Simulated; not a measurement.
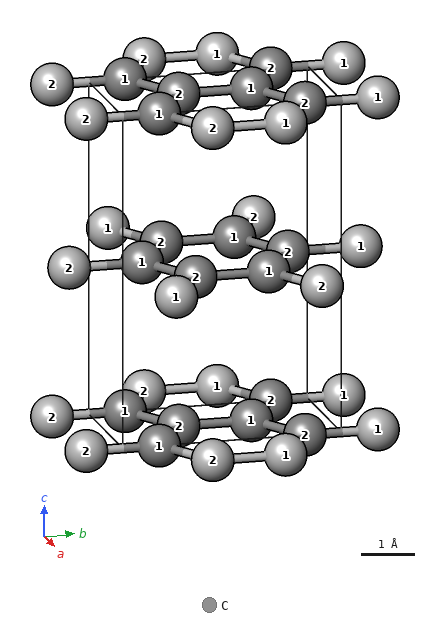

*The input geometry (ball-and-stick view of the cell 4 times as large as that of the calculation, set on its symmetry axes, seen slightly off an axis; neighbours outside the cell are drawn fainter; atoms are numbered from 1 in the order of the input). An atom can appear more than once, as a periodic image.*

Near neighbours in the periodic cell (some may lie outside the picture): C has 3 C at 1.43 Å.

C: single-point calculation

System: C (Fmmm, 2 atoms in the cell).
Method: DFT LDA, scalar-relativistic, plane waves, PAW, no spin polarisation.

The structure derives from an entry of the Crystallography Open Database. It belongs to a series of runs on one base structure; here: ratio of the length along z to the lengths across it x 0.96, volume and fractional coordinates fixed. Figures and captions count atoms from 1; the log counts them from 0 in places.

**Output**
```
Engine: dft, aarch64-unknown-linux-gnu
Pseudopotentials: kind: paw
Pseudopotential: C, paw, valence charge 4, recommended cutoff 420 eV (normal), C.paw
Functional definition: SPW92
  exchange = slater_x
  correlation = pw_c
Crystal: 2 atoms, lattice volume = 17.391 Å³
Basis set: ecut = 420 eV, 329 PW (Γ)
Bands: 8, of which v1, the nominal top of the filled ones, is band 4 counted from 1 (3 counted from 0)
Symmetry: 8 space group operations
Space group: Fmmm (ITA 69), of the structure as read, at distance tolerance 2.6e-5 Å
k-points: 865 of 5832
Non-local potential: C, projectors of the file, l = 0: 2, l = 1: 2, l = 2: 1
PAW form: soft (Blöchl's): semilocal exchange-correlation on the pseudo side does not see the compensation charge
PAW frozen core: C, regenerated for the run's functional, and the local potential with it (the file was generated under x = pbe(κ = 0.804, μ = 0.2195149727645171), c = pbe(β = 0.06672455060314922))
PAW one-centre angular grid: C, 110 points (default); XC on 64 Gauss nodes
Initial density: superposition of atomic densities (neutral atoms: chi_scale 0, normalization atom), corrected by the library's trained network
Initial wavefunctions: pseudopotential atomic-orbital guess
Functional: x = slater, c = lda
SCF iter   1: F=—  HF=-485.936584 eV  |F-HF|=—  |Δ(HF+E_count)|=         —  Δρ=5.90e-3  dr2=2.21e-3  ethr=1.77e-3  ⟨swp⟩=4.5  Hψ=44933  notcnv=0
preconditioner: auto → none  [insulator: Δε(μ)=0.094 eV  Ē_g=18.107 eV  σ=0.030 eV  W_gap=0.97  n_scr=2 (ndim 8)  ℏωp=25.2 eV  f_vac=0.000  D(μ)=0.00/eV (n_scr^D=0)  ε∞_Penn≈2.9]
SCF iter   2: F=—  HF=-485.936520 eV  |F-HF|=—  |Δ(HF+E_count)|=   6.40e-5  Δρ=2.89e-3  dr2=5.18e-4  ethr=2.76e-5  ⟨swp⟩=1.3  Hψ=14205  notcnv=0
SCF iter   3: F=—  HF=-485.936446 eV  |F-HF|=—  |Δ(HF+E_count)|=   7.44e-5  Δρ=2.15e-4  dr2=1.11e-5  ethr=6.47e-6  ⟨swp⟩=1.0  Hψ=6920  notcnv=0
SCF iter   4: F=—  HF=-485.936442 eV  |F-HF|=—  |Δ(HF+E_count)|=   4.16e-6  Δρ=8.96e-5  dr2=1.98e-6  ethr=1.39e-7  ⟨swp⟩=2.0  Hψ=9339  notcnv=0
iter 5 did not close the SCF: its close was put off for the readings that it lacked (scf_convergence_deferred on its scf_iter line)
SCF iter   5: F=-485.936441 eV  HF=-485.936441 eV  |F-HF|=4.14e-8  |Δ(HF+E_count)|=   8.77e-7  Δρ=1.85e-5  dr2=5.79e-8  ethr=2.47e-8  ⟨swp⟩=2.1  Hψ=10091  notcnv=0
SCF iter   6: F=-485.936441 eV  HF=-485.936441 eV  |F-HF|=1.17e-9  |Δ(HF+E_count)|=   2.66e-8  Δρ=3.44e-6  dr2=1.69e-9  ethr=7.23e-10  ⟨swp⟩=5.7  Hψ=34631  notcnv=0
SCF 1 converged in 6 iterations: F = -485.936441 eV  dr2 = 1.69e-9
  greatest PAW one-centre occupation: 0.662 electrons in one spin orbital (limit 2), on the C atom at site 1 (counted from 0), in its partial waves of l = 0
SCF converged after 6 iterations
Free energy (F): -485.936441 eV
Harris-Foulkes:  -485.936441 eV  (|F-HF|=1.17e-9)
Internal energy: -485.936439 eV  (E = F + TS)
E sigma→0 (E₀):  -485.936440 eV
Entropy (-TS):   -0.000002 eV (-0.001 meV/atom)
Fermi energy:    6.854368 eV
--- Per-component energies (eV) ---
  E_band       = -16.876103
  E_kinetic    = 180.731783
  E_local      = -291.701665  (includes V_loc(G=0)·N_el)
  E_nonlocal   = 56.513363
  E_hartree    = 85.277612
  E_xc         = -94.743030
  E_vxc        = -117.775550  (∫ρ·V_xc dr)
  E_paw        = -183.660958  (= ΣΔE_a)
  E_vpaw       = -15.198661  (= ΣTr[D̂ρ^β])
  E_aug_tail   = 0.000020  (compensation charges beyond the density's cutoff)
  E_ewald      = -238.479228
  E_core_change = 0.125665  (= ΣΔE_core)
  E_smearing   = -0.000002  (= −TS)
  E_closure    = -0.000000  (closes the sum)
  Σ components = -485.936441   (vs F -485.936441, Δ=0.00e0)
--- Forces (eV/Å), atoms counted from 1 ---
  atom   1  C      0.00000000    -0.00095151     0.00000000
  atom   2  C      0.00000000     0.00095151     0.00000000
  max |Σ_I F_I| component: 1.08e-19 eV/Å
--- Stress (GPa, compression-positive) ---
      -17.082259       0.000000       0.000000
        0.000000     -17.240547       0.000000
        0.000000       0.000000       1.079666
  P = ⅓ Tr σ = -11.0810 GPa (-110.810 kbar)
--- Band table (eV; the first three rows and the last of 865) ---
  k-point 0: bands = ["-12.4754", "0.6047", "3.8696", "3.8920", "11.0768", "15.0594", "15.1510", "17.9279"]
  k-point 1: bands = ["-12.4000", "0.6640", "3.5995", "3.7217", "11.2059", "15.1562", "15.3977", "17.6644"]
  k-point 2: bands = ["-12.1743", "0.8434", "2.8139", "3.3121", "11.5906", "15.2029", "16.2598", "16.9188"]
  k-point 864: bands = ["-12.0828", "-1.7395", "3.8424", "3.8866", "15.0181", "15.1056", "17.7068", "18.1060"]
```

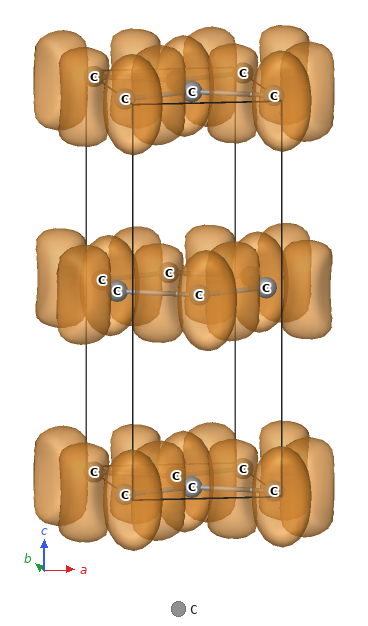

*Isosurface of the ELF at 0.7 (orange), seen slightly off an axis. Core shells and regions of very low density are left out. Sticks mark near contacts. The outline is the cell set on symmetry axes.*

Values along some short contacts: C–C (1.43 Å): the ELF peaks at about 0.95 between the atoms (a covalent bond). The fields are those of the smooth PAW valence density.

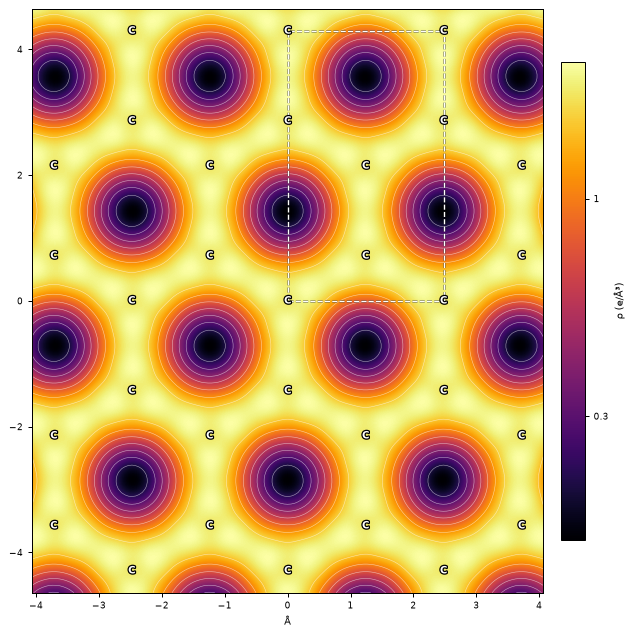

*Valence pseudo-density on the (001) plane of the conventional cell.*

Atoms in the plane: C. C–C (1.43 Å): the density is about 2 e/Å³ at the midpoint. Away from the nuclei the density in this plane falls to 0.15 e/Å³ at its lowest.

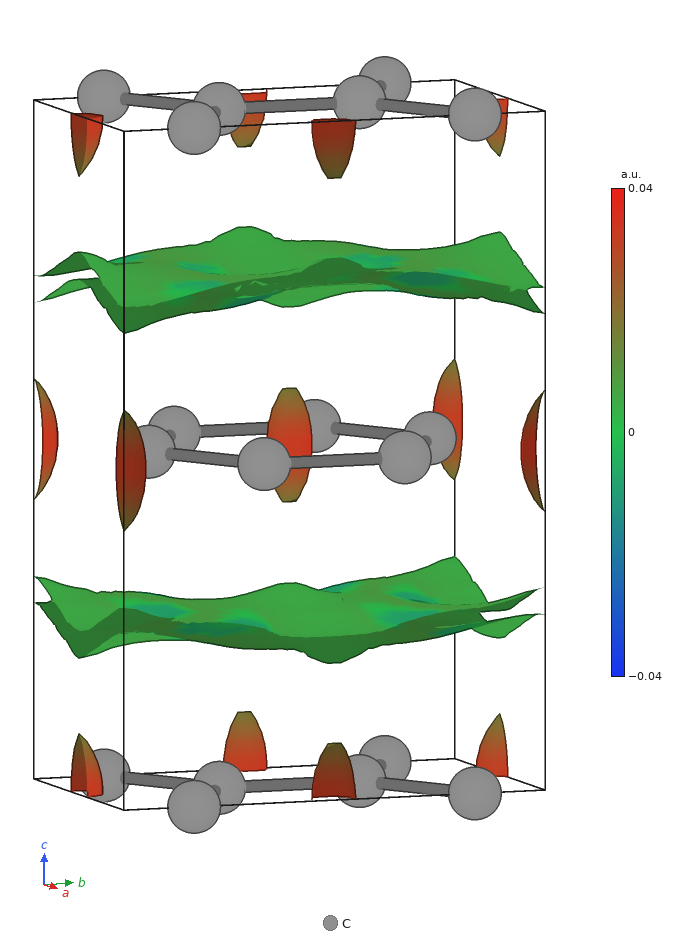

*Non-covalent interaction (NCI) plot: the surface where the reduced density gradient is 0.5, for densities under 0.05 a.u., coloured by sign(λ₂)ρ; seen slightly off an axis. The outline is the cell set on symmetry axes.*

Sheets between layers or molecules: weak, van der Waals-like contact (green) (×2)

This output came from the following input.

**Input**
```yaml
crystal:
  lattice:
    - [0.0, 2.1456495685, 3.2695477669]
    - [1.2395372243, 0.0, 3.2695477669]
    - [1.2395372243, 2.1456495685, 0.0]
  atoms:
    - { symbol: C, position: [0.1667065656, 0.8332934344, 0.1667065656] }
    - { symbol: C, position: [0.8332934344, 0.1667065656, 0.8332934344] }
basis:
  ecutwfc: 420
kpoints:
  mp_grid: { grid: [18, 18, 18] }
hamiltonian:
  xc: lda
scf:
  occupations: { method: gaussian, width: 0.03 }
output:
  forces: true
  stress: true
  eigenvalues: true
  write_density: true
  write_potential: true
  elf: true
  volumetric_format: npy
```

Command:
```bash
dft run input.yaml --threads 1 --pin off --max-ram 2560MiB --backend cpu --events-out ev --progress --plain --runs-dir out
```

**Key numbers**

| quantity | value |
| --- | --- |
| outcome | converged |
| space group (tolerance 0.01 Å) | Fmmm (69) |
| electrons treated | 8 |
| free energy | −485.9364 eV |
| Fermi energy | 6.854 eV |
| gap on the k-point mesh | 0.09 eV |
| pressure | −11.08 GPa |
| largest force (length of the vector) | 0.001 eV/Å |
| hardware | 1 thread of Arm Neoverse V2, 128 GiB of memory available, shared host |
| wall time | 9.6 s |
| peak memory | 0.4 GiB |
